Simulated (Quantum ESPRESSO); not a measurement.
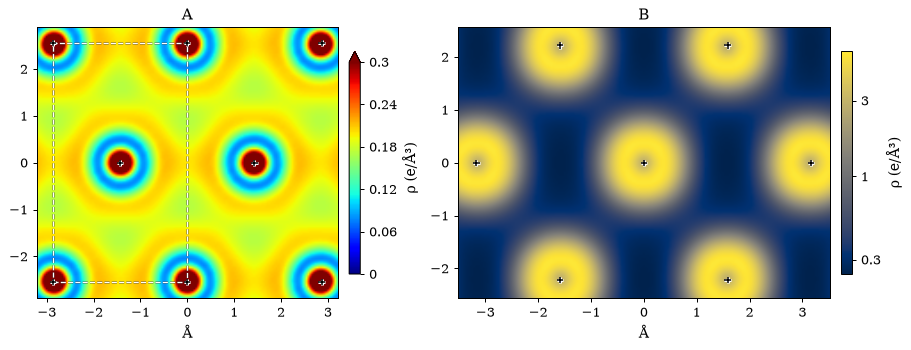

The valence charge density (pseudo) of 2 systems, each on a plane through atoms (crosses mark nuclei in the plane).

Level of theory: Kohn-Sham DFT of a periodic cell, PBE, SSSP 1.3 efficiency PBE (Quantum ESPRESSO).

System 1: Mo, the (011) plane of the conventional cell. Space group I4/mmm; a cell that goes back to a database of computed crystals (as listed there, or changed since), not necessarily the ambient phase; computed pressure about 3 GPa in this cell.

```
Mo
1.0
     0.00000    0.00000   -3.16762
     0.00000    3.16762    0.00000
     3.10427    0.00000    0.00000
Mo
2
Direct
  0.00000 0.00000 0.00000
  0.50000 0.50000 0.50000
```

System 2: Al, the (101̄) plane of the conventional cell. Space group I4/mmm; computed pressure about −3 GPa in this cell.

```cif
data_structure
_symmetry_space_group_name_H-M 'P 1'
_symmetry_Int_Tables_number 1
_cell_length_a 2.8635
_cell_length_b 2.8635
_cell_length_c 4.2116
_cell_angle_alpha 90.000
_cell_angle_beta 90.000
_cell_angle_gamma 90.000
_cell_volume 34.53
loop_
_atom_site_label
_atom_site_type_symbol
_atom_site_fract_x
_atom_site_fract_y
_atom_site_fract_z
_atom_site_occupancy
Al1 Al 0.00000 0.00000 0.00000 1
Al2 Al 0.50000 0.50000 0.50000 1
```

### Which map belongs to which system?

Panel A is system 2, Al: the plane holds Al. Al–Al (2.86 Å): the density is about 0.2 e/Å³ at the midpoint. Panel B is system 1, Mo: the plane holds Mo. Mo–Mo (2.73 Å): ρ at the midpoint is about 0.38 e/Å³.

Cost: of two timed runs behind this (PBE single point), the shorter took 9 s of wall time and the longer 14 s, on one thread of Arm Neoverse V2. The hosts were shared with other jobs, which can slow a run. Quantum ESPRESSO was version 7.5.
